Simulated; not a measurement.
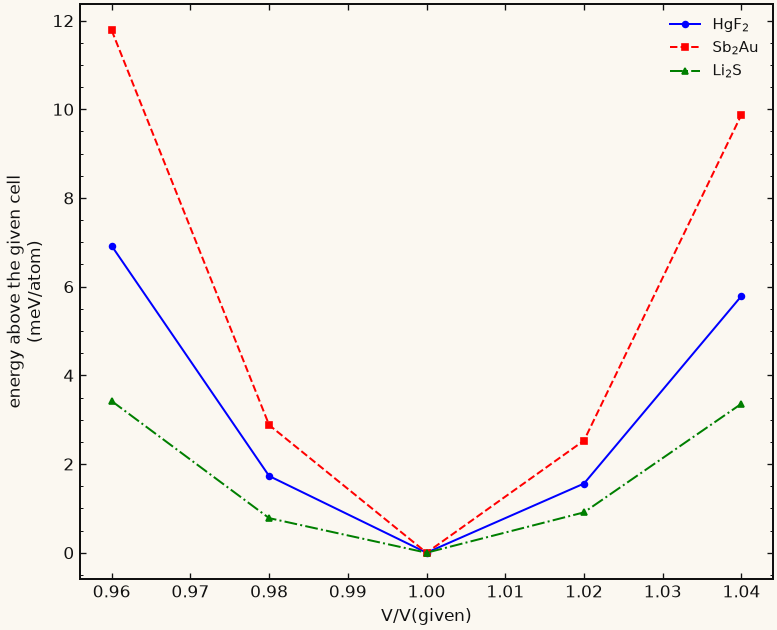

Computed with an electronic-structure code: plane-wave density functional theory, PAW datasets, Gaussian smearing 0.05 eV: equation of state, the given zero-pressure cell scaled in volume with shape and atoms relaxed (as far as symmetry leaves them free). Level: revPBE with D3(BJ), no spin polarisation.

```tsv
setting	value
exact exchange fraction	0
fraction rule	fixed
exchange screening	0 1/Å
wave cutoff	420 eV
```

**Figure.** Energy above the given cell against V/V(given), with one curve for each compound, for HgF₂, Li₂S and Sb₂Au (all in space group Fm-3m (No. 225)).

Settings that differ: HgF2: k mesh 8×8×8; Sb2Au: k mesh 6×6×6; Li2S: k mesh 8×8×8; V(given) differs: HgF2 14.95 Å³/atom, Sb2Au 25.59 Å³/atom, Li2S 13.87 Å³/atom.

For HgF₂, the energy above the given cell is 6.92 meV/atom at V/V(given) 0.96 and 5.79 meV/atom at 1.04; the lowest computed point is at V/V(given) 1.00 (0.00 meV/atom), and no other minimum shows among the points. For Sb₂Au, the energy above the given cell is 11.78 meV/atom at V/V(given) 0.96 and 9.88 meV/atom at 1.04; the lowest computed point is at V/V(given) 1.00 (0.00 meV/atom). For Li₂S, the energy above the given cell is 3.42 meV/atom at V/V(given) 0.96 and 3.36 meV/atom at 1.04; the lowest computed point is at V/V(given) 1.00 (0.00 meV/atom), and no other minimum shows.

Limits of the calculation: no spin-orbit coupling, which matters for these elements (HgF2, Sb2Au).

Timing: 15 of the runs behind this (inputs of 3 atoms) took 0.39 to 1 s of wall time each (median 0.68 s), on 4 threads of Arm Neoverse V1. Launch command: `dft run input.yaml --threads 4 --pin off --max-ram 8192MiB --backend cpu --events-out ev --progress --plain --runs-dir out`. The hosts were shared with other jobs. The program was a development build.
